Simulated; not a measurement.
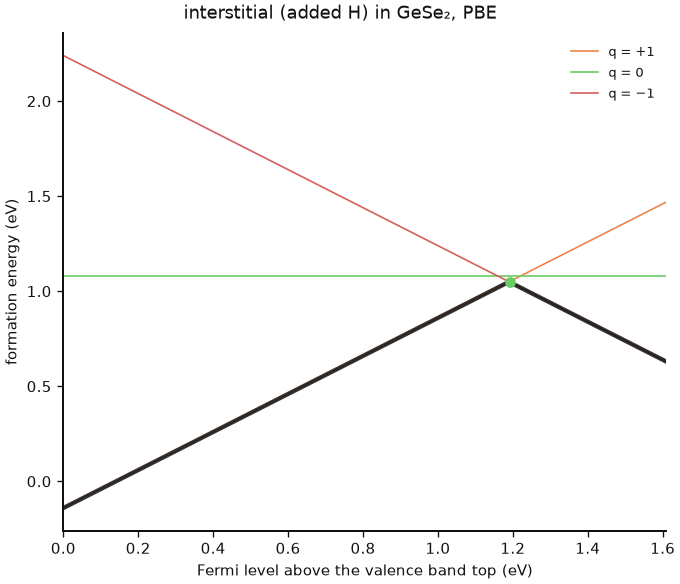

Plotted: formation energy of each charge state against the Fermi level for interstitial (added H) in GeSe₂. The thick line follows the lowest charge state; the axis spans the host's computed gap.

Starting cell:
```
CELL_PARAMETERS angstrom
-3.02120 3.02120 4.85140
3.02120 -3.02120 4.85140
3.02120 3.02120 -4.85140
ATOMIC_POSITIONS crystal
Ge 0.75000 0.25000 0.50000
Ge 0.00000 0.00000 0.00000
Se 0.64000 0.62500 0.51500
Se 0.37500 0.89000 0.01500
Se 0.87500 0.36000 0.98500
Se 0.11000 0.12500 0.48500
```

Calculation: charge states of a point defect in a periodic supercell, each relaxed, energies over the elements' standard states with the Fermi level at the host's valence band top, point-charge and potential alignment terms added, no band filling term, levels over that top; plane waves with PAW datasets; energies extrapolated to zero smearing. Level: PBE, allowed.

host atoms in supercell 30; wave cutoff 420 eV; k mesh 2×2×2; occupations Gaussian; smearing width 0.01 eV; k shift (0, 0, 0) (mesh steps); start displacement 0.06 Å; defect kind interstitial; added element H; defect place (0.25, 0.75, 0.5) (fraction of the host cell vector); host gap 1.61 eV; static dielectric xx yy zz (10.05, 10.05, 11.29).

Where do the charge transition levels lie?

Answer. The stable charge changes at 1.19 eV (+1/−1) above the valence band top.

Which charge is stable in p-type, intrinsic and n-type conditions?

Answer. Of the charges run, the lowest is +1 at the valence band top, +1 at mid-gap and −1 at the conduction band bottom, 1.61 eV higher.

Limits of the calculation: a crossing between the sampled k points may be missed; charged cell in a neutralising background; coarse k mesh; potential alignment in doubt; random start near the defect, other minima possible; small supercell.

The computed values:

| charge | formation energy with the Fermi level at the valence band top (eV) |
| --- | --- |
| +1 | −0.14 |
| 0 | 1.08 |
| −1 | 2.24 |

Wall times: PBE single point (30 atoms), 19 s on 4 threads of Arm Neoverse V1; PBE relaxation (3 runs, 31 atoms), 4.1 to 23 min each on 4 threads of Intel Xeon Platinum 8259CL (Skylake/Cascade Lake). Launch command: `dft run input.yaml --threads 4 --pin off --max-ram 10240MiB --backend cpu --events-out ev --progress --plain --runs-dir out`. The times give a sense of scale, and aren't a controlled comparison. The machines were shared, and the program was a development build.
